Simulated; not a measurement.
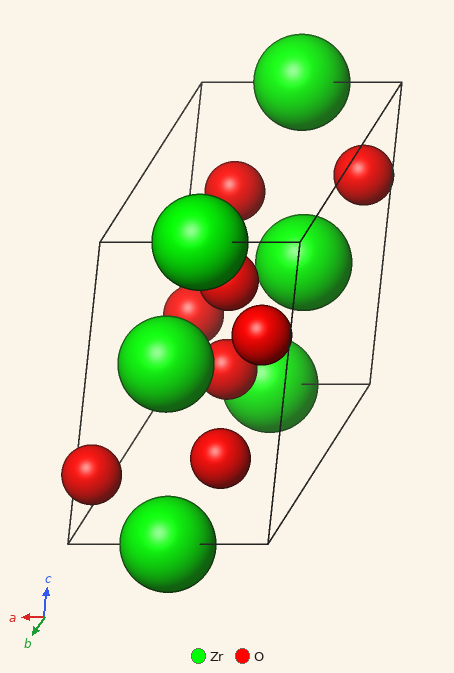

Crystal structure, spheres-only style, seen from a general direction. The lines enclose the simulation cell; boundary atoms appear with their images.

The input file of the run:
```yaml
crystal:
  lattice:
    - [5.4193205693, 0.0020240913, 0.0037414131]
    - [-1.9357167959, 5.0617899316, 0.0023283394]
    - [-1.7070684676, -2.4800297243, 4.8855936006]
  atoms:
    - { symbol: Zr, position: [0.3172553297, 0.1827424639, 0.4999968023] }
    - { symbol: Zr, position: [0.6827446703, 0.8172575361, 0.5000031977] }
    - { symbol: Zr, position: [0.5, 0.0, 0.0] }
    - { symbol: O, position: [0.6940864432, 0.194088884, 0.7416021602] }
    - { symbol: O, position: [0.554136188, 0.3950663241, 0.2590059822] }
    - { symbol: O, position: [0.1464058927, 0.9873377349, 0.6857817182] }
    - { symbol: O, position: [0.4873367468, 0.6464071323, 0.6857788436] }
    - { symbol: O, position: [0.8950670421, 0.0541357215, 0.2590031076] }
    - { symbol: O, position: [0.3473864916, 0.8473845724, 0.2031826656] }
basis:
  ecutwfc: 500
kpoints:
  mp_grid: { grid: [6, 6, 6] }
hamiltonian:
  xc: r2scan
scf:
  occupations: { method: gaussian, width: 0.05 }
output:
  forces: true
  stress: true
  eigenvalues: true
```
Run as:
```sh
dft run input.yaml --threads 2 --pin off --max-ram 5120MiB --backend cpu --events-out ev --progress --plain --runs-dir out
```

The numbers come from an electronic-structure code, DFT r2SCAN, scalar-relativistic, plane waves, PAW, using a basis cut at 500 eV, 6×6×6 k-mesh, Gaussian smearing of 0.05 eV, no spin polarisation.

Classify it as metallic or gapped, with the value.

Answer. An insulator at this level, with a gap of 4.74 eV on the k-mesh (the true edges may lie between mesh points, so the gap can be somewhat smaller).

What is the computed pressure?

Answer. The computed pressure is 5.9 GPa (compressed: it would expand). The stress isn't hydrostatic: its largest component is 8.1 GPa in size.

Origin of the cell: a structure listed in the Materials Project. The cell was then strained or its atoms displaced on purpose. It went into a calculation with the program.

At this level of theory the cell isn't at rest (compressed, at 6 GPa and force components up to 3.3 eV/Å), so its distances can differ from those at equilibrium, the more so the softer the solid.

Time and hardware: the r2SCAN single point behind this (9 atoms in its input) took 78 s on 2 threads of Intel Xeon Platinum 8259CL (Skylake/Cascade Lake), with a peak memory of 1.1 GiB. The host was shared with other jobs. The program was a development build.
